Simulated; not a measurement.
A series of calculations on Te2Rh

## 1. Relaxation

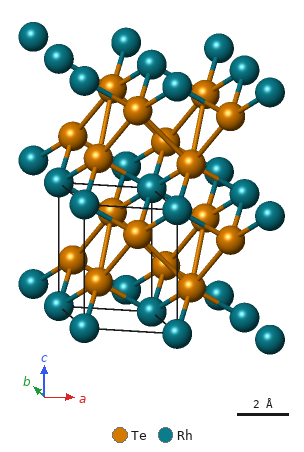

Crystalline Te$_{2}$Rh (set up in P-3m1), before the relaxation. A ball-and-stick model of the cell of the calculation, repeated 2 × 2 × 2 with one cell outlined, seen slightly off an axis.

Case: relaxed at 10 GPa.

All numbers below come from DFT PBE+D3(BJ), scalar-relativistic, plane waves, PAW.

Input
```yaml
crystal:
  lattice:
    - [3.7923372289, 0.0, 0.0]
    - [-1.8961686145, 3.2842603799, 0.0]
    - [0.0, 0.0, 5.0336104756]
  atoms:
    - { symbol: Te, position: [0.3333333333, 0.6666666667, 0.2700769155] }
    - { symbol: Te, position: [0.6666666667, 0.3333333333, 0.7299230845] }
    - { symbol: Rh, position: [0.0, 0.0, 0.0] }
basis:
  ecutwfc: 420
kpoints:
  mp_grid: { grid: [12, 12, 8] }
hamiltonian:
  xc: pbe
  dispersion: d3bj
scf:
  occupations: { method: gaussian, width: 0.1 }
output:
  forces: true
  stress: true
  eigenvalues: true
relax:
  adjacent_minimum: "off"
  f_tol: 0.008
  max_steps: 50
  cell: { stress_tol: 0.08, p_target: 10.0 }
```

> What does the optimiser find from here?

The largest moves relative to the cell, 0.025 Å, are those of Te1 and Te2. Te2 goes along −c. Rh stays in place. The volume changes by +0.6 %, with a = b 3.792 → 3.810 Å (+0.5 %), c 5.034 → 5.018 Å (−0.3 %). Near-neighbour distances that change, for instance: Te1–Te2 3.186 → 3.151 Å, Te1–Rh3 2.577 → 2.597 Å. The space group stays P-3m1 (No. 164). After 2 accepted moves (4 points after the start) the energy has fallen by 13.3 meV per atom. With the target pressure of 10 GPa, the enthalpy E + pV changes by −5.3 meV per atom. The largest force component goes from 0.47 to 0.0018 eV/Å. Pressure: 12.31 GPa at the start and 9.98 GPa at the end. The line search rejected the trial step at point 1 of the run, counted from 0. At 1 point the geometry stayed and the basis and grid were re-selected for the new cell (energy shift of less than 0.05 meV per atom at most each time). The run took roughly 60 core-seconds on a shared host.

## 2. Relaxation

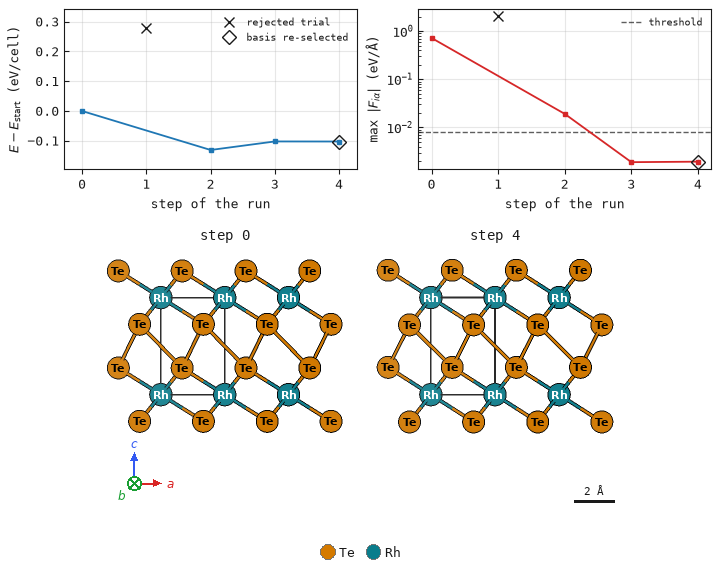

First and last geometry of a relaxation of solid Te2Rh (set up in P-3m1), with the history of the run. Style: ball-and-stick. Shown: the cell of the calculation, repeated 2 × 1 × 1 with one cell outlined, along the b axis.

Case: relaxed at 20 GPa.

These are results of DFT PBE+D3(BJ), scalar-relativistic, plane waves, PAW, not measurements.

The input:
```yaml
crystal:
  lattice:
    - [3.7164107816, 0.0, 0.0]
    - [-1.8582053908, 3.2185061477, 0.0]
    - [0.0, 0.0, 4.8952119953]
  atoms:
    - { symbol: Te, position: [0.3333333333, 0.6666666667, 0.2751283406] }
    - { symbol: Te, position: [0.6666666667, 0.3333333333, 0.7248716594] }
    - { symbol: Rh, position: [0.0, 0.0, 0.0] }
basis:
  ecutwfc: 420
kpoints:
  mp_grid: { grid: [15, 15, 10] }
hamiltonian:
  xc: pbe
  dispersion: d3bj
scf:
  occupations: { method: gaussian, width: 0.1 }
output:
  forces: true
  stress: true
  eigenvalues: true
relax:
  adjacent_minimum: "off"
  f_tol: 0.008
  max_steps: 50
  cell: { stress_tol: 0.08, p_target: 20.0 }
```

### Did the run converge, and what did it change?

It converged. The largest moves relative to the cell, 0.030 Å, are those of Te1 and Te2. Te1 goes along +c. Rh stays in place. The drawn cell changes as follows: a = b 3.716 → 3.734 Å (+0.5 %), c 4.895 → 4.898 Å (+0.1 %); the volume changes by +1.0 %. Among the contacts that change: Te1–Te2 3.074 → 3.039 Å, Te1–Rh3 2.533 → 2.558 Å. The space group stays P-3m1 (No. 164). After 2 accepted moves (4 points after the start) the energy has fallen by 0.102 eV per cell of the calculation. With the target pressure of 20 GPa, the enthalpy E + pV changes by −28.8 meV per cell of the calculation. Largest force component: 0.72 eV/Å at the start, 0.0019 eV/Å at the end. The pressure goes from 23.72 to 19.95 GPa. The line search rejected the trial step at point 1 of the run, counted from 0. At 1 point the geometry stayed and the basis and grid were re-selected for the new cell (energy shift of 0.2 meV per cell of the calculation at most each time). The run took of the order of 110 core-seconds on a shared host.

## 3. A change

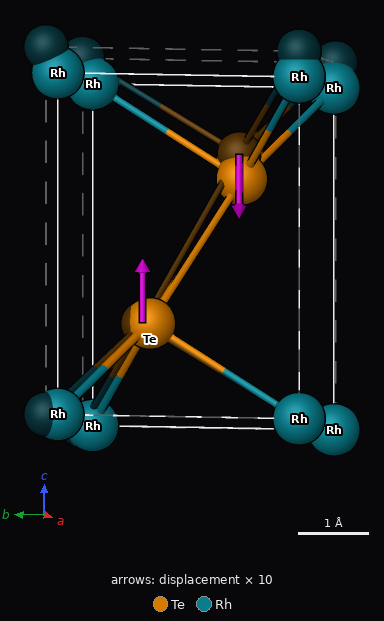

Crystalline Te$_{2}$Rh (set up in P-3m1), drawn pale, and a changed version of it, drawn solid. The purple arrows show how the atoms are displaced (without the part that the change of the cell carries along), magnified 10 times. The picture is a ball-and-stick view of the cell of the calculation, seen from a free direction.

Level of theory: DFT PBE+D3(BJ), scalar-relativistic, plane waves, PAW. (plane-wave cutoff 420 eV; occupations gaussian; smearing width 0.1 eV; no spin polarisation) The k-mesh is chosen for each cell (12×12×8, 15×15×10).

> Describe the change and its computed effect.

The crystal is put under a hydrostatic pressure of 20 GPa. Cell and atoms are relaxed at that pressure. The volume changes by −15.4 %, with a = b 3.916 → 3.734 Å (−4.6 %), c 5.266 → 4.898 Å (−7.0 %). The largest moves relative to the cell, 0.097 Å, are those of Te atoms. Rh stays in place. Among the bonded contacts that change: Te–Te 3.380 → 3.039 Å, Rh–Te 2.647 → 2.558 Å, Te–Te 3.563 → 3.499 Å. The space group stays P-3m1 (No. 164). Energy change: +182 meV per atom. (The two runs use different k-meshes.) The pressure goes from 0.0 to 19.9 GPa.

## 4. Series

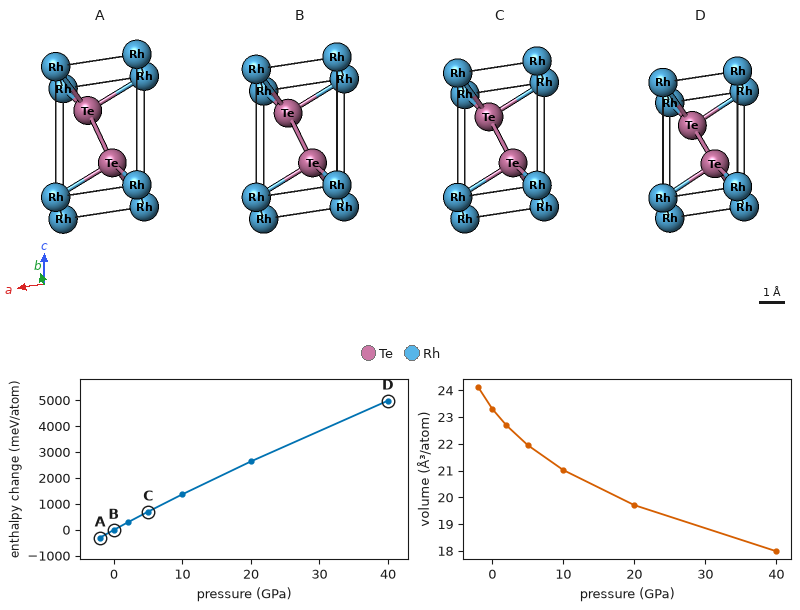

Members of a series of calculations on a crystal of Te2Rh (set up in P-3m1), marked on the first curve. The picture is a ball-and-stick view of the cell of the calculation, seen from a free direction.

Theory: DFT PBE+D3(BJ), scalar-relativistic, plane waves, PAW. Set-up: plane-wave cutoff 420 eV; occupations gaussian; smearing width 0.1 eV; no spin polarisation. The k-mesh is chosen for each cell (12×12×8, 15×15×10).

How does the crystal respond to pressure?

Answer. The structure is relaxed at several pressures. A (pressure −2.0 GPa): enthalpy change −296 meV/atom, volume 24.13 Å³ per atom. B (pressure 0.0 GPa): enthalpy change 0.0 meV/atom, volume 23.31 Å³ per atom. C (pressure 5.0 GPa): enthalpy change 705 meV/atom, volume 21.95 Å³ per atom. D (pressure 40.0 GPa): enthalpy change 4987 meV/atom, volume 17.99 Å³ per atom. The rest compares A with D. The volume changes by −25.4 %, with a = b 3.945 → 3.620 Å (−8.2 %), c 5.372 → 4.754 Å (−11.5 %). Near-neighbour distances before and after: Te–Te 3.474 → 2.899 Å, Rh–Te 2.660 → 2.501 Å, Te–Te 3.569 → 3.451 Å.

Hardware for the timed runs behind this: one thread of Arm Neoverse V2 (where recorded). Some machines were shared with other jobs. The program was a development build.
